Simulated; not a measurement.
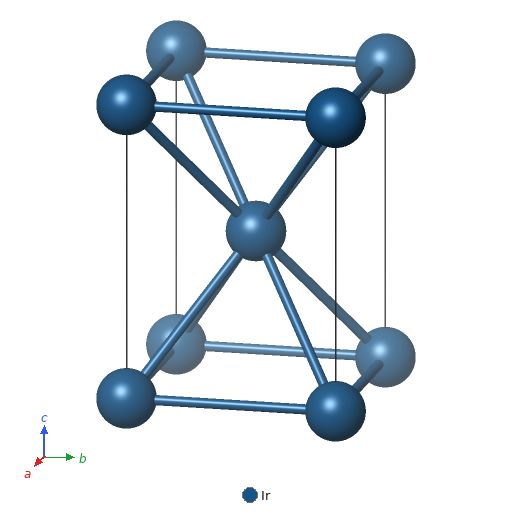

System: Ir, space group Fm-3m (No. 225). The picture shows the cell.

Starting cell:
```
CELL_PARAMETERS angstrom
1.93533 1.93533 0.00000
-1.93533 1.93533 0.00000
0.00000 0.00000 3.87065
ATOMIC_POSITIONS crystal
Ir 0.00000 0.00000 0.00000
Ir 0.50000 0.50000 0.50000
```

One of the inputs:
```
crystal:
  lattice:
    - [1.93532631, 1.93532631, 0.0]
    - [-1.93532631, 1.93532631, 0.0]
    - [0.0, 0.0, 3.87065262]
  atoms:
    - { symbol: Ir, position: [0.0, 0.0, 0.0] }
    - { symbol: Ir, position: [0.5, 0.5, 0.5] }
basis:
  ecutwfc: 420
kpoints:
  mp_grid: { grid: [18, 18, 14] }
hamiltonian:
  xc: pbe
scf:
  occupations: { method: gaussian, width: 0.1 }
output:
  forces: true
  stress: true
  eigenvalues: true
```

Launched with:
```bash
dft run input.yaml --threads 1 --pin off --max-ram 2560MiB --backend cpu --events-out ev --progress --plain --runs-dir out
```

Computed with an electronic-structure code: energy, stress and cell of a relaxed crystal along a series of strains, atoms and what the cell freedom names relaxed within the symmetry; plane waves with PAW datasets, Γ-centred k mesh; energies extrapolated to zero smearing. Level: PBE, no spin polarisation.

- wave cutoff: 420 eV
- k mesh: 18×18×14
- occupations: Gaussian
- smearing width: 0.1 eV
- strain kind: isotropic
- cell freedom: cell held, all vectors scaled

Predict the energy change against strain. The strain takes the values −3, −2, −1, 0, 1, 2, 3 %.

The energy rises on both sides of the starting structure, which is therefore the lowest of these points. The energy change is 144 meV/atom at strain −3 % and 113 meV/atom at 3 %; the lowest computed point is at strain 0 % (0 meV/atom). The solid is metallic at every point.

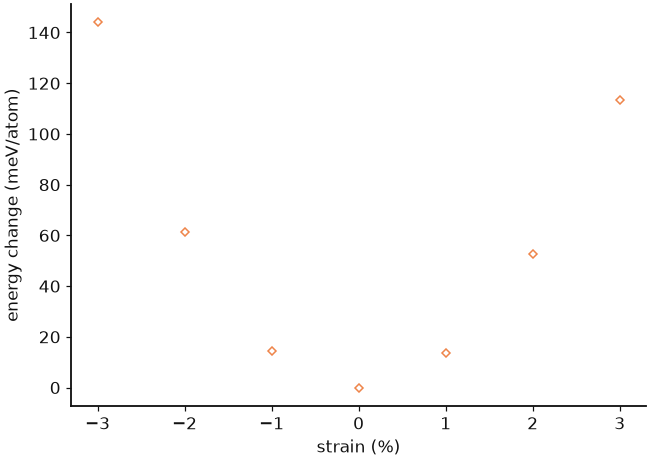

Time and hardware: 7 timed runs behind this (PBE single point; inputs of 2 atoms) took 7.8 to 14 s of wall time each (median 9.9 s), on one thread of AMD EPYC 7R43 (Zen 3) or Arm Neoverse V2. The hosts were shared with other jobs. The program was a development build.
